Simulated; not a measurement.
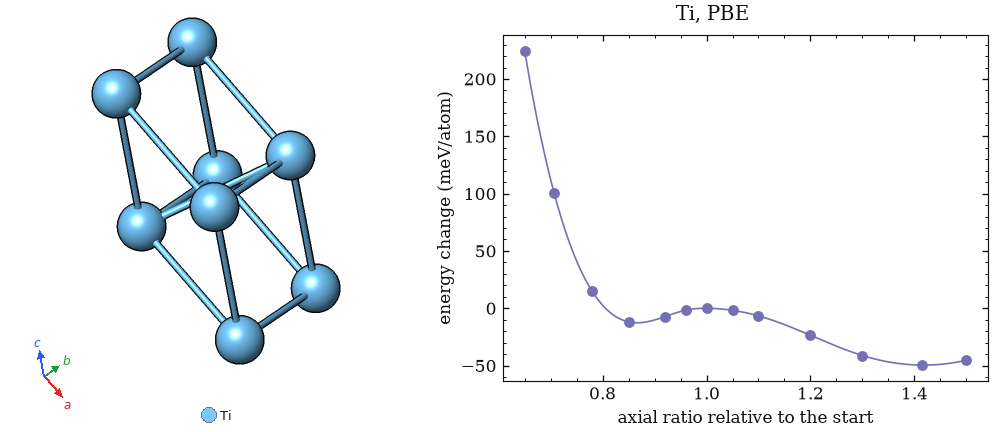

Calculation: deformation of a crystal at fixed volume, lengths along the axis scaled against those across it, fractional coordinates fixed, by plane-wave density functional theory with PAW datasets, free energies less that of the undisturbed cell; scalar-relativistic. Level: PBE, no spin polarisation.

```json
{"setting": "wave cutoff", "value": "420 eV"}
{"setting": "k mesh", "value": "28×28×28"}
{"setting": "occupations", "value": "Gaussian"}
{"setting": "smearing width", "value": "0.15 eV"}
{"setting": "k shift", "value": "(0, 0, 0) (mesh steps)"}
{"setting": "start", "value": "relaxed"}
{"setting": "path", "value": "tetragonal"}
{"setting": "axis direction", "value": "(0, 0, 1) (Cartesian unit vector)"}
```

Starting cell:
```
CELL_PARAMETERS angstrom
-1.62775 1.62775 1.62775
1.62775 -1.62775 1.62775
1.62775 1.62775 -1.62775
ATOMIC_POSITIONS crystal
Ti 0.00000 0.00000 0.00000
```

Energy change against relative axial ratio for Ti, space group Im-3m (No. 229). The cell is drawn beside the plot.

The energy change is 225 meV/atom at relative axial ratio 0.650 and −45 meV/atom at 1.500; the lowest computed point is at relative axial ratio 1.414 (−50 meV/atom); there is a further local minimum at 0.850 (−12 meV/atom); the curve passes over a maximum at 1.000 (0 meV/atom).

Cost: 13 of the runs behind this (PBE single point) took 4.1 to 17 s of wall time each (median 12 s), on one thread of AMD EPYC 7R13 (Zen 3). Launch command: `dft run input.yaml --threads 1 --pin off --max-ram 2560MiB --backend cpu --events-out ev --progress --plain --runs-dir out`. The hosts were shared with other jobs. The program was a development build.
